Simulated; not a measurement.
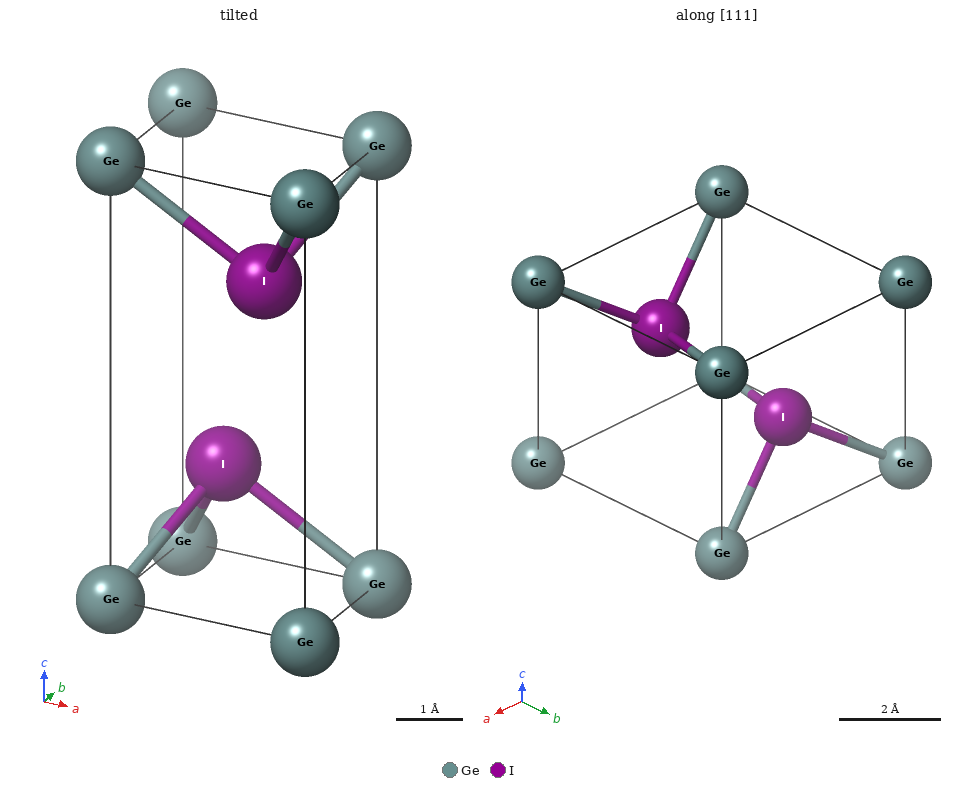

The image is a ball-and-stick drawing of a crystal, viewed slightly off an axis and along [111]. Atoms at the boundary of the conventional unit cell (the box) are drawn once for each face, edge or corner they touch. Cell: a = 4.224 Å, b = 4.224 Å, c = 6.883 Å, α = 90.00°, β = 90.00°, γ = 120.00°.

It has the composition GeI2. The symmetry is that of P-3m1 (No. 164), on a primitive hexagonal lattice. The prototype is cadmium iodide (CdI₂, 1T) type. Cell content 1 Ge, 2 I; Z = 1. Each Ge has six I in an octahedral arrangement at about 3.0 Å. Each I atom has three Ge in a trigonal pyramidal arrangement at about 3.0 Å around it. The contacts within bonding distance build GeI2 layers parallel to (001).

The model was built from a structure as deposited in the Crystallography Open Database. Earlier steps of the study may have refined or changed the cell and positions. It went into a calculation with the program.

Timing: the run behind this (3 atoms in its input) needed 1.9 min (wall time) on 2 threads (processor not recorded). The command was `dft run input.yaml --threads 2 --pin off --max-ram 2211MiB --backend cpu --events-out ev --progress --plain --runs-dir out`. The program was a development build.
